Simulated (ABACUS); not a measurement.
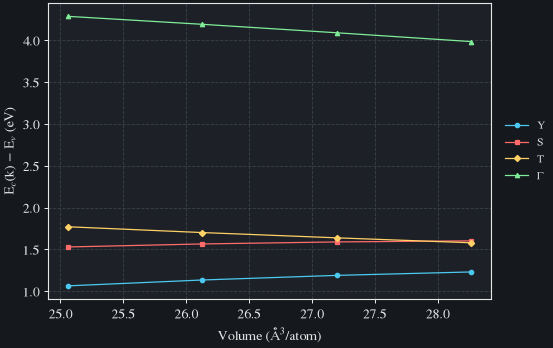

Lowest conduction level at each named k point, counted from the valence-band top at Z. In reduced coordinates of the cell that was run, Y is (−0.5, 0.5, 0), S is (0, 0.5, 0), T is (−0.5, 0.5, 0.5) and Z is (0, 0, 0.5).

System: PbS, space group Cmcm (No. 63), 4 atoms in the primitive cell. The cell is scaled at fixed shape and fractional positions. At 27.20 Å³/atom, a = 6.38 Å, b = 6.38 Å, c = 4.31 Å, α = 90.00°, β = 90.00°, γ = 141.71°. Method: PBE, PseudoDojo NC FR 0.4 PBE stringent, DZP LCAO (the cutoffs set its grid) basis, spin-orbit coupling, no magnetisation, 4×4×4 k mesh, Fermi-Dirac smearing of 0.05 eV (ABACUS 3.10.1).

### How does each level move from 25.06 Å³/atom to 28.26 Å³/atom?

Y rises by 0.16 eV, S rises by 0.07 eV, T falls by 0.19 eV and Γ falls by 0.30 eV.

### What are the deformation potentials dE/d ln V?

Straight lines against ln V have slopes of +1.4 eV at Y, +0.6 eV at S, −1.6 eV at T and −2.5 eV at Γ.

### Which of these conduction levels is lowest, and does that change?

The lowest is the one at Y, over the whole range, so among these points the gap stays indirect.

The values:
| volume | Y (eV) | S (eV) | T (eV) | Γ (eV) |
| --- | --- | --- | --- | --- |
| 25.06 Å³/atom | 1.07 | 1.53 | 1.77 | 4.29 |
| 26.13 Å³/atom | 1.14 | 1.57 | 1.70 | 4.19 |
| 27.20 Å³/atom | 1.19 | 1.59 | 1.64 | 4.09 |
| 28.26 Å³/atom | 1.23 | 1.60 | 1.58 | 3.99 |

The atomic orbitals were generated for these runs and aren't a published set. The basis of atomic orbitals isn't converged, which shifts gaps and empty levels. The usual form of PbS is rocksalt.

Run times: 4 timed runs behind this (PBE equation of state with spin-orbit coupling; inputs of 4 atoms) took 33 to 35 s of wall time each, on 4 MPI ranks of Intel Xeon Platinum 8488C (Sapphire Rapids). The hosts were shared with other jobs, which can slow a run.
